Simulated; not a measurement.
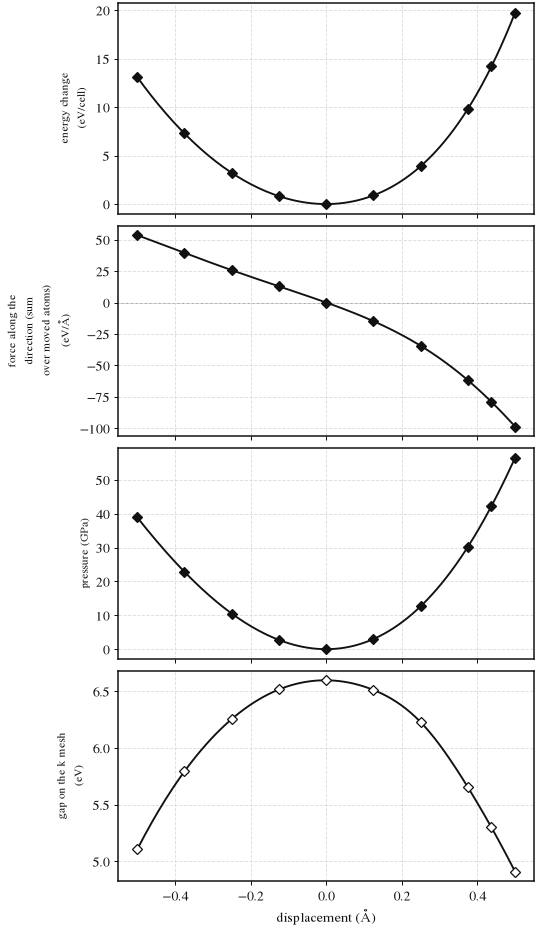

The plot gives the computed energy change, force along the direction (sum over moved atoms), pressure and gap on the k mesh against displacement for SiO₂, space group P3_121 (No. 152).

Cell as given: a = 4.922 Å, b = 4.922 Å, c = 5.417 Å, α = 90.00°, β = 90.00°, γ = 60.00°; 9 atoms.

Computed with an electronic-structure code: all atoms of one element of a crystal moved along a line, all else fixed, by plane-wave density functional theory with PAW datasets, free energies less that of the undisturbed cell, pressure positive in compression; scalar-relativistic. Level: r2SCAN, no spin polarisation.

wave cutoff 500 eV; k mesh 6×6×4; occupations Gaussian; smearing width 0.05 eV; k shift (0, 0, 0) (mesh steps); start relaxed; moved element O; direction (−0.9535, 0.2248, −0.2007) (Cartesian unit vector).

Tabulate the plotted points.

| displacement (Å) | energy change (eV/cell) | force along the direction (sum over moved atoms) (eV/Å) | pressure (GPa) | gap on the k mesh (eV) |
| --- | --- | --- | --- | --- |
| −0.5000 | 13.1 | 54 | 38.9 | 5.106 |
| −0.3750 | 7.3 | 39 | 22.8 | 5.794 |
| −0.2500 | 3.2 | 26 | 10.5 | 6.255 |
| −0.1250 | 0.8 | 13 | 2.7 | 6.516 |
| 0.0000 | 0.0 | 0 | 0.0 | 6.597 |
| 0.1250 | 0.9 | −15 | 3.0 | 6.512 |
| 0.2500 | 3.9 | −34 | 12.7 | 6.228 |
| 0.3750 | 9.8 | −62 | 30.2 | 5.654 |
| 0.4375 | 14.2 | −79 | 42.3 | 5.299 |
| 0.5000 | 19.8 | −99 | 56.5 | 4.909 |

Limits of the calculation: atoms far too close at some points of the scan.

Cost: 10 of the runs behind this (r2SCAN single point; inputs of 9 atoms) needed 20 to 43 s of wall time each (median 33 s), on 2 threads of Arm Neoverse V2. Launch command: `dft run input.yaml --threads 2 --pin off --max-ram 5120MiB --backend cpu --events-out ev --progress --plain --runs-dir out`. The hosts were shared, so the times are rough. The program was a development build.
